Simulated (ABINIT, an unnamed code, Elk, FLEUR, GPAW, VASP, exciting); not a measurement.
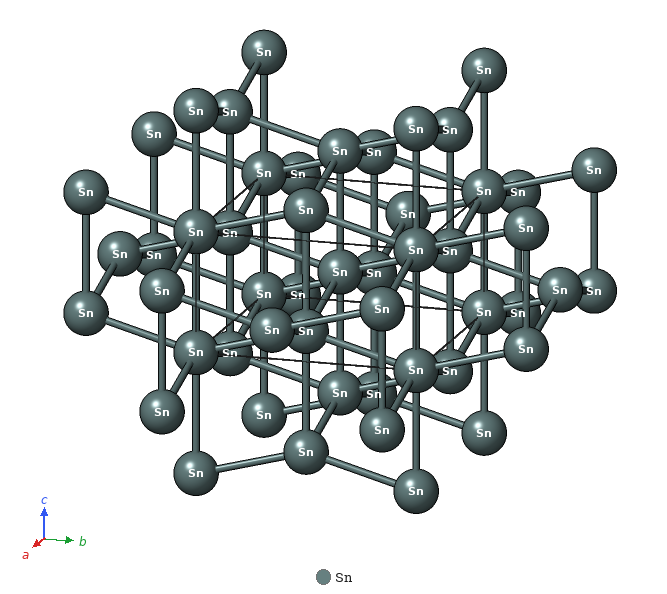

Sn, β-tin type, space group I4₁/amd (No. 141), a = 5.880 Å, b = 5.880 Å, c = 3.199 Å, α = 90.00°, β = 90.00°, γ = 90.00° (27.65 Å³/atom). Structure drawing (ball-and-stick), viewed slightly off an axis. The wireframe shows the conventional unit cell. The first bonded neighbours in the surrounding cells are also shown. The cell is a structure listed in the Materials Project.

The cell was scaled uniformly, at fixed shape and fractional positions, in eight programs or potential sets. Alike in all runs: functional PBE; k mesh 9 × 9 × 9 on the run's cell of 2 atoms; occupations fermi-dirac, width 0.05 eV; no spin polarisation; no spin-orbit coupling.

Energies from Elk (all-electron):

```tsv
volume (Å³/atom)	E − E(lowest point) (meV/atom)
25.991	36.46
26.544	20.81
27.097	9.84
27.650	3.05
28.203	0.00
28.756	0.34
29.309	3.66
```

What equilibrium volume and bulk modulus do these points give?

Answer. V0 = 28.42 Å³/atom, B0 = 47.9 GPa and B0′ = 4.6. V0 lies 2.8 % above the volume of the cell as given.

The same fit in all programs:

| program | V0 (Å³/atom) | B0 (GPa) | B0′ |
| --- | --- | --- | --- |
| Elk (all-electron) | 28.42 | 47.9 | 4.6 |
| ABINIT (JTH PAW PBE v2.0) | 28.48 | 45.6 | 5.1 |
| GPAW (PAW data 1.2.1) | 28.28 | 48.2 | 4.6 |
| exciting (all-electron) | 28.40 | 46.7 | 5.8 |
| FLEUR (all-electron) | 28.43 | 47.7 | 4.7 |
| VASP (PBE potentials, release 64 Sn_d) | ? | ? | ? |
| unnamed code (unnamed-code PAW soft_1) | 28.42 | 47.8 | 4.6 |
| unnamed-code LAPW (all-electron) | 28.42 | 47.8 | 4.7 |

Estimate the row of VASP (PBE potentials, release 64 Sn_d).

Answer. V0 = 28.43 Å³/atom, B0 = 47.8 GPa and B0′ = 4.6. The other rows span 28.28 to 28.48 Å³/atom and 45.6 to 48.2 GPa.

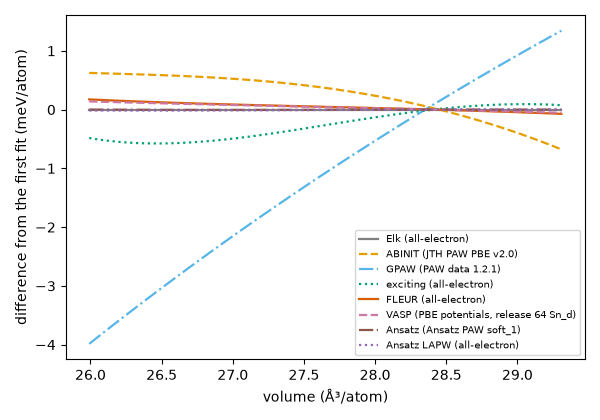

Each fitted curve, counted from its own minimum, less that of Elk (all-electron). With one functional throughout, the spread comes from potentials, basis sets and numerical settings; B0′ is uncertain by a few tenths over so narrow a range. That of exciting (all-electron) lies further off, for reasons not traced.

Caveat: the cell was scaled at fixed shape and fractional positions, which overstates the stiffness of a crystal with free parameters, most of all of layers and chains.

Wall time of the runs with 2 atoms in the input, where recorded: PBE equation of state in the unnamed code (2 runs), 23 s to 2.4 min each on one thread. They ran on various Arm Neoverse and Intel Xeon processors. The times give a sense of scale. The hosts were shared with other jobs. The unnamed code was a development build.
